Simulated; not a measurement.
# GaAs (slab): what the fields show

Input

```
crystal:
  lattice:
    - [8.1252007246, 0.0, 0.0]
    - [-4.0626003623, 7.0366302384, 0.0]
    - [0.0, 0.0, 20.1463741319]
  atoms:
    - { symbol: As, position: [0.5, 0.0, 0.3970937871] }
    - { symbol: As, position: [0.5, 0.5, 0.3970937871] }
    - { symbol: As, position: [0.0, 0.0, 0.3970937871] }
    - { symbol: As, position: [0.0, 0.5, 0.3970937871] }
    - { symbol: Ga, position: [0.1666666667, 0.8333333333, 0.4382562722] }
    - { symbol: Ga, position: [0.1666666667, 0.3333333333, 0.4382562722] }
    - { symbol: Ga, position: [0.6666666667, 0.8333333333, 0.4382562722] }
    - { symbol: Ga, position: [0.6666666667, 0.3333333333, 0.4382562722] }
    - { symbol: As, position: [0.6666666667, 0.8333333333, 0.5617437278] }
    - { symbol: As, position: [0.6666666667, 0.3333333333, 0.5617437278] }
    - { symbol: As, position: [0.1666666667, 0.8333333333, 0.5617437278] }
    - { symbol: As, position: [0.1666666667, 0.3333333333, 0.5617437278] }
    - { symbol: Ga, position: [0.3333333333, 0.6666666667, 0.6029062129] }
    - { symbol: Ga, position: [0.3333333333, 0.1666666667, 0.6029062129] }
    - { symbol: Ga, position: [0.8333333333, 0.6666666667, 0.6029062129] }
    - { symbol: Ga, position: [0.8333333333, 0.1666666667, 0.6029062129] }
basis:
  ecutwfc: 420
kpoints:
  mp_grid: { grid: [2, 2, 1] }
hamiltonian:
  xc: pbe
scf:
  occupations: { method: gaussian, width: 0.05 }
output:
  forces: true
  eigenvalues: true
  write_density: true
  write_potential: true
  elf: true
  volumetric_format: npy
relax:
  adjacent_minimum: "off"
  f_tol: 0.03
  max_steps: 70
  constraints: [{ sites: [0, 1, 2, 3, 4, 5, 6, 7] }]
efield:
  axis: 3
  dipole_correction: true
  ramp_width: 0.04
```

Launched as:

```sh
dft run input.yaml --threads 4 --pin off --max-ram 10240MiB --backend cpu --events-out ev --progress --plain --runs-dir out
```

The fields are those of the run's last geometry, not of the input's.

Level of theory: DFT PBE, scalar-relativistic, plane waves, PAW.

The density is the valence pseudo-density of a PAW calculation; it isn't the true density close to the nuclei.

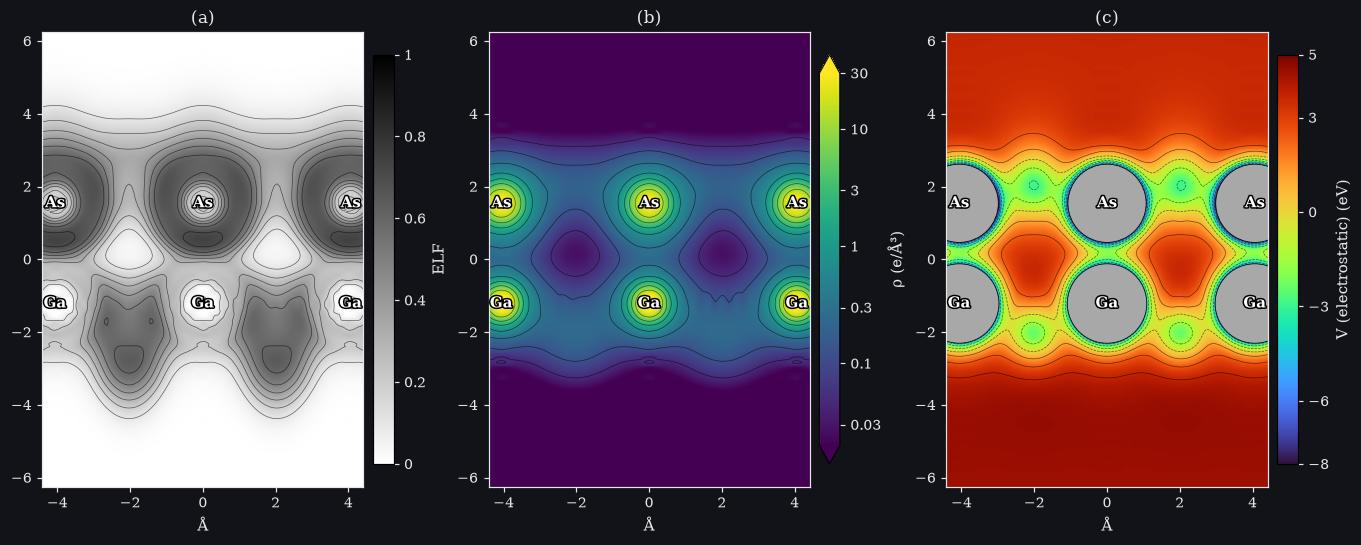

Figure 1. (a) electron localisation function; (b) valence pseudo-density; (c) electrostatic potential (local pseudopotential plus Hartree) felt by an electron on the (010) plane of the calculation cell, a cut from vacuum to vacuum. Grey discs cover the atomic cores in the potential map.

**Read the bonding off the picture.**

Atoms in the plane: Ga and As. Ga–As (2.75 Å): ρ is about 0.31 e/Å³ halfway, with its minimum of 0.23 e/Å³ about 1.2 Å from Ga; the ELF is about 0.55 at the midpoint. The density dies away to nearly zero in the vacuum. The features right at Ga lie inside the PAW spheres, where the map follows smoothed inner orbitals and isn't to be read closely.

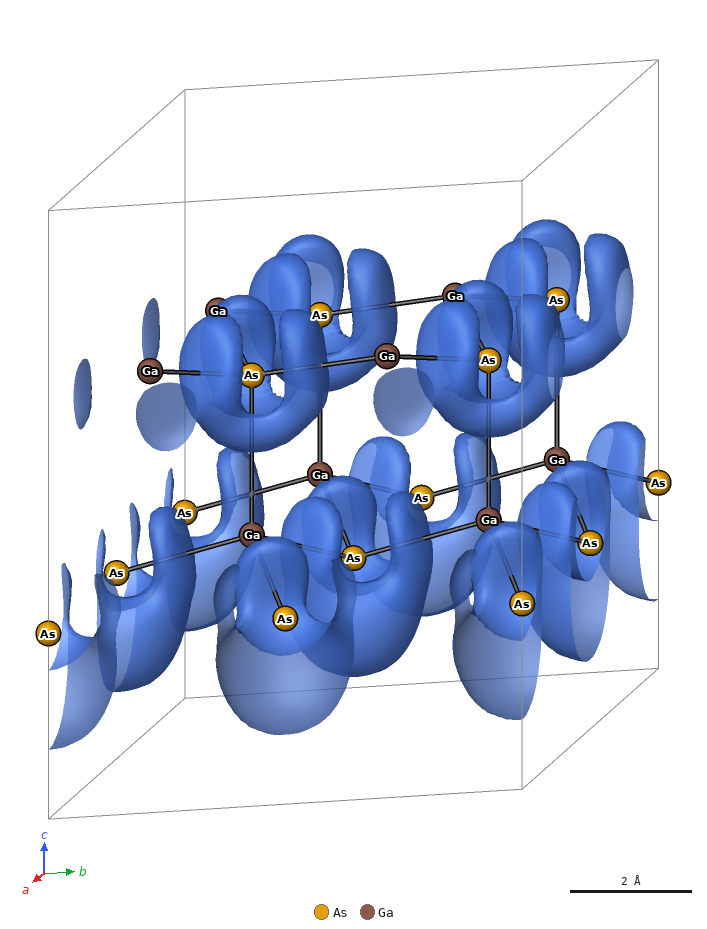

Figure 2. Isosurface of the electron localisation function at 0.65 (blue), seen slightly off an axis. Only the valence region is drawn (cores and ρ < 0.01 e/Å³ removed). Sticks mark near contacts.

**Where are the electrons localised?**

The surface consists of eight regions on As in which the atom's valence shell and bonds are merged, counted in one cell of 16 atoms. Counts are for one cell; the picture repeats the cell along the surface.


Ga–As (2.40 Å): the ELF peaks at about 0.75 between the atoms. Ga–As (2.49 Å): the ELF is about 0.70 at the midpoint.

**Does the calculation give a band gap?**

It has no gap at the Fermi level in this calculation.

A run of the PBE relaxation behind this (16 atoms in its input) took 43 s of wall time on 4 threads of Intel Xeon Platinum 8488C (Sapphire Rapids), with a peak memory of 1.9 GiB. The host was shared, so the time is rough. The program was a development build.
